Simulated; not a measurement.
Consider Co.

The calculation's input:

```
crystal:
  lattice:
    - [2.4385904036, 0.0, 0.0]
    - [-1.2192952018, 2.1118812389, 0.0]
    - [0.0, 0.0, 3.9667976331]
  atoms:
    - { symbol: Co, position: [0.6666666667, 0.3333333333, 0.75], spin: 2.0 }
    - { symbol: Co, position: [0.3333333333, 0.6666666667, 0.25], spin: 2.0 }
hamiltonian:
  xc: cam_b3lyp
  pseudopotentials: { kind: paw }
magnetization:
  spin_polarized: true
kpoints:
  mp_grid: { grid: [6, 6, 4] }
scf:
  occupations: { method: fermi_dirac, width: 0.05 }
output:
  forces: true
  stress: true
  eigenvalues: true
  write_density: true
  write_potential: true
  elf: true
  volumetric_format: npy
```

Launched as:

```sh
dft run input.yaml --threads 2 --pin off --max-ram 5632MiB --backend cpu --events-out ev --progress --plain --runs-dir out
```

Below, planes, directions and counts refer to the conventional cell (a = 2.44 Å, b = 2.44 Å, c = 3.97 Å, α = 90.00°, β = 90.00°, γ = 120.00°).

Space group P6₃/mmc; a cell that goes back to a database of computed crystals (as listed there, or changed since), not necessarily the ambient phase; computed pressure about 7 GPa in this cell; spin-polarised.

Theory: Kohn-Sham DFT of a periodic cell, CAM-B3LYP, built-in PAW.

What can the converged valence pseudo-density, electron localisation function and spin density tell about the bonding?

Answer. Co–Co (2.44 Å): ρ is about 0.38 e/Å³ halfway; the ELF is about 0.25 at the midpoint: no localised pair shows between them.
The largest spin moments sit on Co: +1.8 μB (×2) in one cell of 2 atoms: parallel moments (a ferromagnetic arrangement) in this solution. The cell of the calculation (2 atoms) carries 3.2 μB of net spin moment.

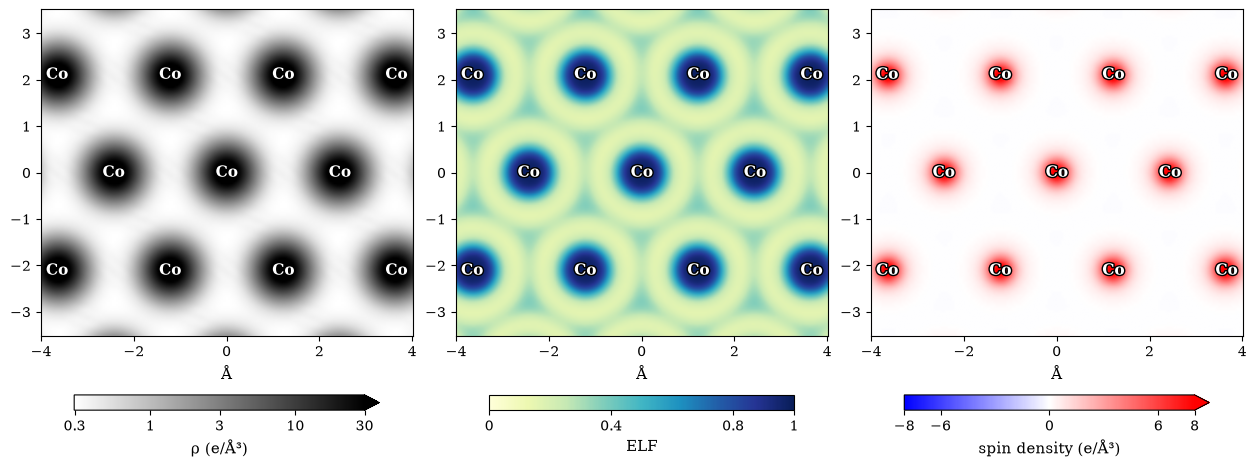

Computed valence pseudo-density, electron localisation function and spin density on the (001) plane of the conventional cell, in this order. 

Core electrons are frozen (PAW), and the valence fields are smoothed inside the atomic spheres.

The CAM-B3LYP single point behind this (2 atoms in its input) took 57 s of wall time on 2 threads of AMD EPYC 7B13 (Zen 3), with a peak memory of 0.74 GiB. The host was shared, so the time is rough. The program was a development build.
